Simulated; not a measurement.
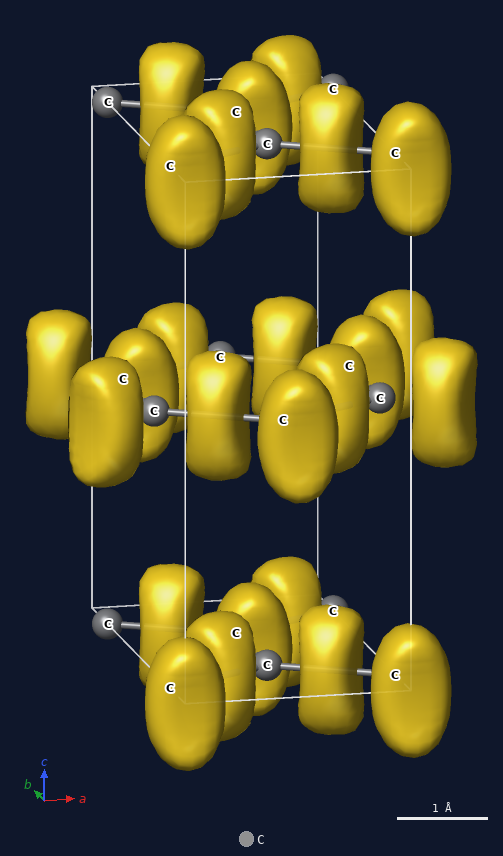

*C. Isosurface of the electron localisation function at 0.75 (yellow), seen slightly off an axis. Core shells and regions of very low density are left out. Sticks mark near contacts.*

Space group Fmmm; computed pressure about −37 GPa in this cell.

The calculation used DFT PBEsol, scalar-relativistic, plane waves, PAW.

In a PAW calculation such maps are meaningful between the atoms, not at the nuclei.

The calculation's input:

```
crystal:
  lattice:
    - [0.0, 2.2454041173, 3.0042176949]
    - [1.2963593117, 0.0, 3.0042176949]
    - [1.2963593117, 2.2454041173, 0.0]
  atoms:
    - { symbol: C, position: [0.16667, 0.83333, 0.16667] }
    - { symbol: C, position: [0.83333, 0.16667, 0.83333] }
basis:
  ecutwfc: 420
kpoints:
  mp_grid: { grid: [14, 14, 14] }
hamiltonian:
  xc: pbesol
scf:
  occupations: { method: gaussian, width: 0.05 }
output:
  forces: true
  stress: true
  eigenvalues: true
  write_density: true
  write_potential: true
  elf: true
  volumetric_format: npy
```

Launched as:

```sh
dft run input.yaml --threads 1 --pin off --max-ram 2560MiB --backend cpu --events-out ev --progress --plain --runs-dir out
```

Below, planes, directions and counts refer to the conventional cell (a = 2.59 Å, b = 4.49 Å, c = 6.01 Å, α = 90.00°, β = 90.00°, γ = 90.00°).

What do the ELF domains correspond to?

The surface consists of twelve regions between bonded C–C atoms, counted in one cell of 8 atoms. Regions shared between cells count once.

Values along the shortest contacts:
C–C (1.50 Å): the ELF peaks at about 0.95 between the atoms.

Does the calculation give a band gap?

It has no gap at the Fermi level in this calculation.

Run time: the PBEsol single point behind this (2 atoms in its input) took 12 s on one thread of Intel Xeon at 2.5 GHz (Skylake/Cascade Lake), with a peak memory of 0.36 GiB. The host was shared with other jobs. The program was a development build.
